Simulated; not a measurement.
**A series of single points on GdGa$_{2}$**

System: GdGa$_{2}$ (P6/mmm, 3 atoms in the cell).
Method: Kohn-Sham DFT of a periodic cell, PBE, built-in PAW, spin-polarised.

The 6 runs differ only in the geometry, by an even scaling of the cell at fixed fractional positions. The structure derives from an entry of the Crystallography Open Database.

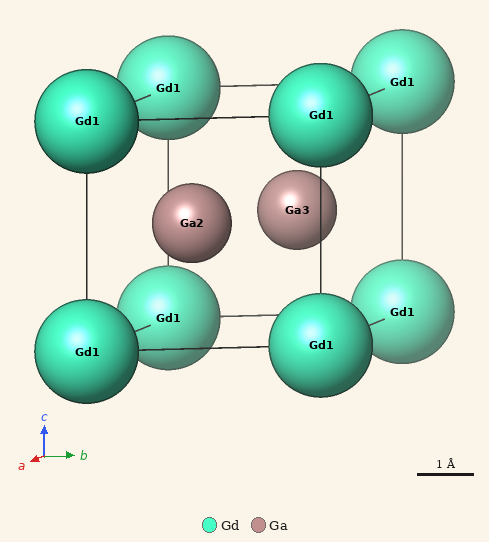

Figure 1. The structure of run 4 (spheres-only view of the cell of the calculation, seen slightly off an axis; atoms are numbered from 1 in the order of the input).

**Input of run 4**
```yaml
crystal:
  lattice:
    - [4.2509677025, 0.0, 0.0]
    - [-2.1254838512, 3.681446021, 0.0]
    - [0.0, 0.0, 4.1643981495]
  atoms:
    - { symbol: Gd, position: [0.0, 0.0, 0.0], spin: 7.0 }
    - { symbol: Ga, position: [0.6666666667, 0.3333333333, 0.5] }
    - { symbol: Ga, position: [0.3333333333, 0.6666666667, 0.5] }
hamiltonian:
  xc: pbe
  pseudopotentials: { kind: paw }
magnetization:
  spin_polarized: true
kpoints:
  mp_grid: { grid: [7, 7, 7] }
scf:
  occupations: { method: fermi_dirac, width: 0.05 }
output:
  forces: true
  stress: true
  eigenvalues: true
```

Command:
```bash
dft run input.yaml --threads 2 --pin off --max-ram 5120MiB --backend cpu --events-out ev --progress --plain --runs-dir out
```

Lattice vectors (Å) and fractional positions of run 4:
```
   4.250968    0.000000    0.000000
  -2.125484    3.681446    0.000000
   0.000000    0.000000    4.164398
Gd  0.000000  0.000000  0.000000
Ga  0.666667  0.333333  0.500000
Ga  0.333333  0.666667  0.500000
```

Run 3 differs from it as follows:
```diff
-    - [4.2509677025, 0.0, 0.0]
-    - [-2.1254838512, 3.681446021, 0.0]
-    - [0.0, 0.0, 4.1643981495]
+    - [4.1946568641, 0.0, 0.0]
+    - [-2.0973284321, 3.6326794045, 0.0]
+    - [0.0, 0.0, 4.1092340627]
```

**Results, with one run withheld**

```tsv
run	volume per atom (Å³)	free energy per atom, from the lowest run given (meV)	pressure (GPa)
1	20.020	32.22	6.81
2	20.446	16.91	4.75
3	20.872	?	?
4	21.724	0.00	−0.23
5	22.150	2.41	−1.55
6	22.576	8.13	−2.73
```

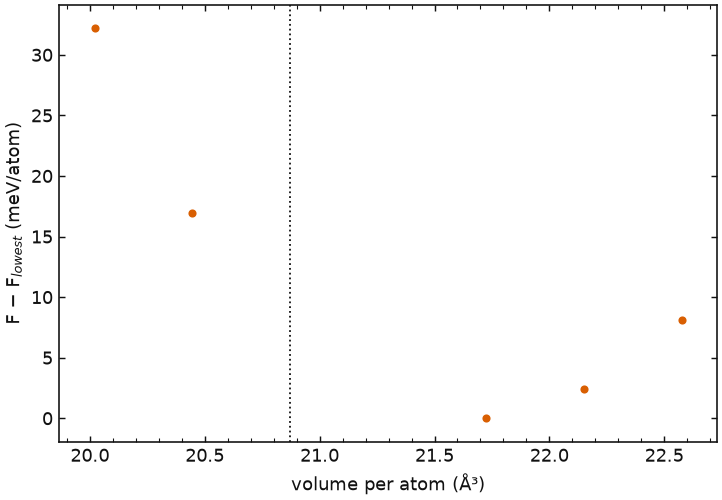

Figure 2. Free energy per atom of the runs given; the dotted line marks run 3.

Estimate the energy of run 3 from the others.

A cubic polynomial in V^(−2/3) (the Birch–Murnaghan form), fitted to the 5 runs given, misses them by at most 0.01 meV per atom. With x = V^(−2/3) − 0.12996 Å⁻², it reads F = 0.98384 + 1658 x + 6.6963e+05 x² + 1.6652e+06 x³ (meV per atom). At run 3 it gives 6.79 meV per atom, and the run itself gives 6.79. The slope of the fit gives a pressure −dF/dV of 2.90 GPa there, and the run prints 2.90 GPa. The fit has its minimum at 21.655 Å³ per atom, where V d²F/dV² gives 72.3 GPa. Cell shape and fractional positions are held, so this is the stiffness under even scaling; the relaxed bulk modulus wasn't computed.

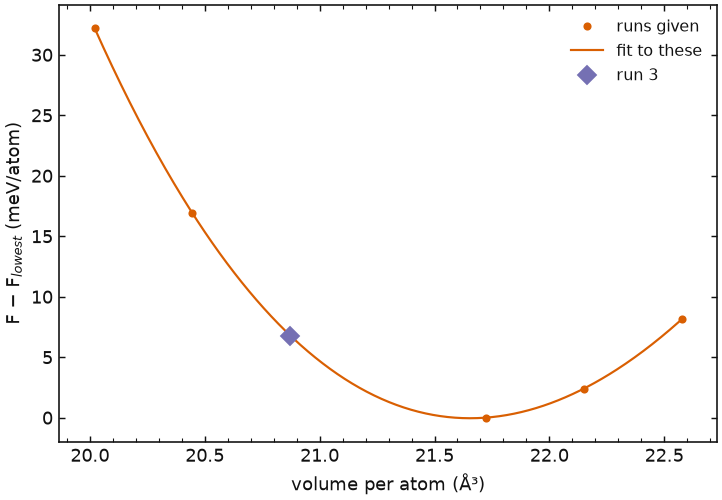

Figure 3. The fit and the withheld run.

**Output, shortened to warnings, some set-up lines, iterations and results (run 3)**
```
Basis set: ecut = 420 eV, 1195 PW (Γ), exchange–correlation on 60×60×60 points (8 copies of the dense FFT grid, shifted against one another)
Symmetry: 24 space group operations
k-points: 32 of 343
Initial density: superposition of atomic densities (chi_scale 0.1, normalization cell, long waves kept (reshape's long-wave potential 0.00 eV rms))
[...]
SCF iter   1: F=—  HF=-16900.419147 eV  |F-HF|=—  |Δ(HF+E_count)|=         —  Δρ=3.07e-2 (↑2.59e-2 ↓3.07e-2)  dr2=1.33e0  dr2_m=1.02e-1  M=7.036 μB ∫|m|=7.070 μB  β_m=0.30  …
SCF iter   2: F=—  HF=-16900.123743 eV  |F-HF|=—  |Δ(HF+E_count)|=   2.95e-1  Δρ=2.22e-2 (↑1.55e-2 ↓2.22e-2)  dr2=5.18e-1  dr2_m=7.15e-2  M=7.050 μB ∫|m|=7.090 μB  β_m=0.50  …
SCF iter   3: F=—  HF=-16900.131468 eV  |F-HF|=—  |Δ(HF+E_count)|=   7.73e-3  Δρ=1.26e-2 (↑7.10e-3 ↓1.26e-2)  dr2=1.24e-1  dr2_m=2.79e-2  M=7.088 μB ∫|m|=7.143 μB  β_m=0.64  …
SCF iter   4: F=—  HF=-16900.210965 eV  |F-HF|=—  |Δ(HF+E_count)|=   7.95e-2  Δρ=4.55e-3 (↑2.44e-3 ↓4.55e-3)  dr2=3.16e-2  dr2_m=1.76e-3  M=7.141 μB ∫|m|=7.217 μB  β_m=0.82  …
SCF iter   5: F=—  HF=-16900.214176 eV  |F-HF|=—  |Δ(HF+E_count)|=   3.21e-3  Δρ=1.37e-3 (↑1.37e-3 ↓8.77e-4)  dr2=1.48e-3  dr2_m=2.20e-4  M=7.162 μB ∫|m|=7.244 μB  β_m=0.71  …
SCF iter   6: F=—  HF=-16900.212216 eV  |F-HF|=—  |Δ(HF+E_count)|=   1.96e-3  Δρ=3.80e-4 (↑3.00e-4 ↓3.80e-4)  dr2=3.68e-4  dr2_m=4.86e-6  M=7.167 μB ∫|m|=7.250 μB  β_m=0.77  …
SCF iter   7: F=—  HF=-16900.212382 eV  |F-HF|=—  |Δ(HF+E_count)|=   1.65e-4  Δρ=1.73e-4 (↑1.23e-4 ↓1.73e-4)  dr2=4.32e-5  dr2_m=1.84e-6  M=7.166 μB ∫|m|=7.250 μB  β_m=0.89  …
SCF iter   8: F=—  HF=-16900.212406 eV  |F-HF|=—  |Δ(HF+E_count)|=   2.43e-5  Δρ=4.95e-5 (↑4.33e-5 ↓4.95e-5)  dr2=6.84e-6  dr2_m=1.12e-7  M=7.166 μB ∫|m|=7.249 μB  β_m=0.94  …
SCF iter   9: F=—  HF=-16900.212406 eV  |F-HF|=—  |Δ(HF+E_count)|=   3.44e-7  Δρ=9.46e-6 (↑8.93e-6 ↓9.46e-6)  dr2=3.62e-7  dr2_m=8.13e-10  M=7.166 μB ∫|m|=7.249 μB  β_m=0.97  …
SCF iter  10: F=-16900.212406 eV  HF=-16900.212406 eV  |F-HF|=2.07e-8  |Δ(HF+E_count)|=   3.05e-8  Δρ=3.11e-6 (↑2.81e-6 ↓3.11e-6)  dr2=4.06e-8  dr2_m=4.38e-10  M=7.166 μB …
SCF 1 converged in 10 iterations: F = -16900.212406 eV  dr2 = 4.06e-8
SCF converged after 10 iterations
Magnetization: 7.1656 μB (25.5828 up, 18.4172 down)
Absolute magnetization: 7.2458 μB (∫|ρ↑−ρ↓|, with the PAW one-centre terms)
Spin contamination: 0.0226 ħ² per cell (⟨S²⟩ above its minimum at these occupations)
Per-site moments (μB) at R_I (Å): [(7.0377915621231075, 1.3100690804099508), (-0.01203881629485687, 0.9989868362332882), (-0.012038816294856971, 0.9989868362332882)]
Free energy (F): -16900.212406 eV
Harris-Foulkes:  -16900.212406 eV  (|F-HF|=2.07e-8)
Internal energy: -16900.200720 eV  (E = F + TS)
E sigma→0 (E₀):  -16900.206563 eV
Entropy (-TS):   -0.011686 eV (-3.895 meV/atom)
Fermi energy:    12.223525 eV
--- Per-component energies (eV) ---
  E_band       = -29.932577
  E_kinetic    = 637.136411
  E_local      = -5539.953971  (includes V_loc(G=0)·N_el)
  E_nonlocal   = 1132.779194
  E_hartree    = 2514.611592
  E_xc         = -374.336131
  E_vxc        = -372.732372  (∫ρ·V_xc dr)
  E_paw        = -10421.318331  (= ΣΔE_a)
  E_vpaw       = -916.389213  (= ΣTr[D̂ρ^β])
  E_aug_tail   = -0.000203  (compensation charges beyond the density's cutoff)
  E_ewald      = -4849.119280
  E_smearing   = -0.011686  (= −TS)
  E_closure    = -0.000000  (closes the sum)
  Σ components = -16900.212406   (vs F -16900.212406, Δ=0.00e0)
--- Forces (eV/Å), atoms counted from 1 ---
  atom   1  Gd    -0.00000000     0.00000000     0.00000000
  atom   2  Ga     0.00000000     0.00000000     0.00000000
  atom   3  Ga    -0.00000000    -0.00000000     0.00000000
  max |Σ_I F_I| component: 1.58e-30 eV/Å
--- Stress (GPa, compression-positive) ---
        3.229659       0.000000       0.000000
        0.000000       3.229659       0.000000
        0.000000       0.000000       2.244789
  P = ⅓ Tr σ = 2.9014 GPa (29.014 kbar)
```

Cost: 6 timed runs behind this (PBE single point; inputs of 3 atoms) took 4.8 to 6.9 s of wall time each (median 5.4 s), on 2 threads of Intel Xeon at 2.7 GHz. The hosts were shared with other jobs. The program was a development build.
